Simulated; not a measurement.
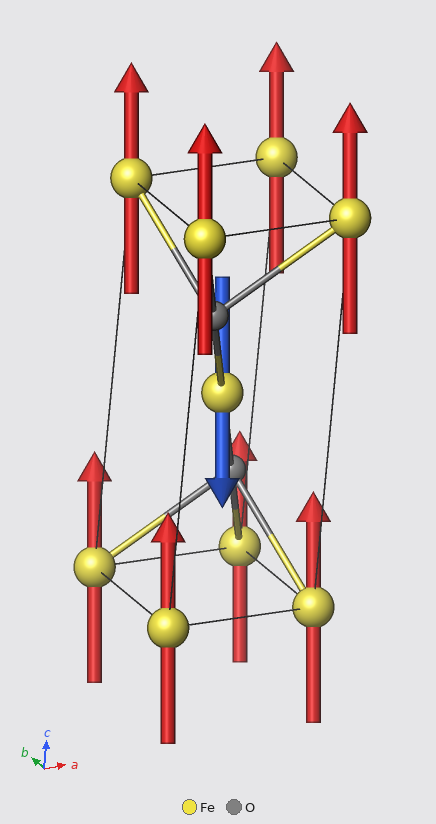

Shown here is a ball-and-stick view of the crystal, taken slightly off an axis. Atoms at the boundary of the simulation cell (the box) are drawn once for each face, edge or corner they touch. Arrows are the site magnetic moments above 0.25 μB (those induced on non-metal atoms are left out); longer means larger, and red and blue are up and down (without spin-orbit coupling the axis itself is arbitrary).

This is the state reached for FeO. All computed values are from DFT PBE+D3(BJ), scalar-relativistic, plane waves, PAW. Settings: plane-wave cutoff 420 eV, k-points on a 16×16×8 grid, Gaussian smearing of 0.1 eV, collinear spins.

Describe the spin arrangement.

Answer. Antiferromagnetic (within this cell). Site moments: 1 Fe +3.3 μB and 1 Fe −3.3 μB. The net spin moment of the whole cell is 0.0 μB.

The structure comes from a structure listed in the Materials Project. It is drawn as it came out of a relaxation with DFT PBE+D3(BJ), scalar-relativistic, plane waves, PAW.

Run time: the PBE+D3(BJ) cell relaxation behind this (4 atoms in its input) took 2.7 min of wall time on one thread (processor not recorded). The program was a development build.
